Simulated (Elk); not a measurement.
Consider this structure.

```
CELL_PARAMETERS angstrom
4.35800 0.00000 0.00000
0.00000 4.35800 0.00000
0.00000 0.00000 4.35800
ATOMIC_POSITIONS crystal
Ta 0.50000 0.00000 0.00000
N 0.00000 0.00000 0.00000
Ta 0.50000 0.50000 0.50000
N 0.00000 0.50000 0.50000
Ta 0.00000 0.00000 0.50000
N 0.50000 0.00000 0.50000
Ta 0.00000 0.50000 0.00000
N 0.50000 0.50000 0.00000
```

Question: Summarise the structure in words.

Answer: Its composition is TaN. Space group: Fm-3m (No. 225). Lattice: face-centred cubic. The structure type is rock salt (NaCl type). In the cell are 4 Ta, 4 N, which makes 4 formula units.

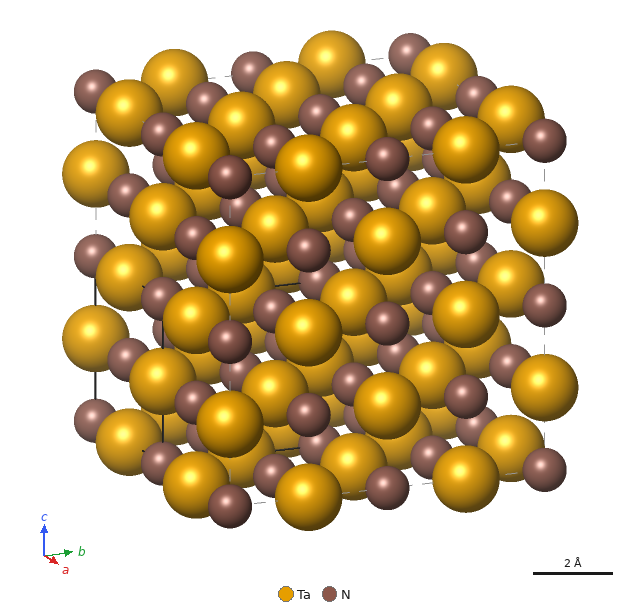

Spheres-only representation of a periodic structure, projected slightly off an axis. A 2×2×2 array of cells is drawn; the conventional unit cell has the solid edges. Colours: tantalum orange, nitrogen brown.

Origin of the cell: a structure as deposited in the Crystallography Open Database. Earlier steps of the study may have refined or changed the cell and positions. It was set up as input for a calculation with Elk.

Timing: the Elk run behind this (2 atoms in its input) lasted 13 s of wall time on one thread (processor not recorded).
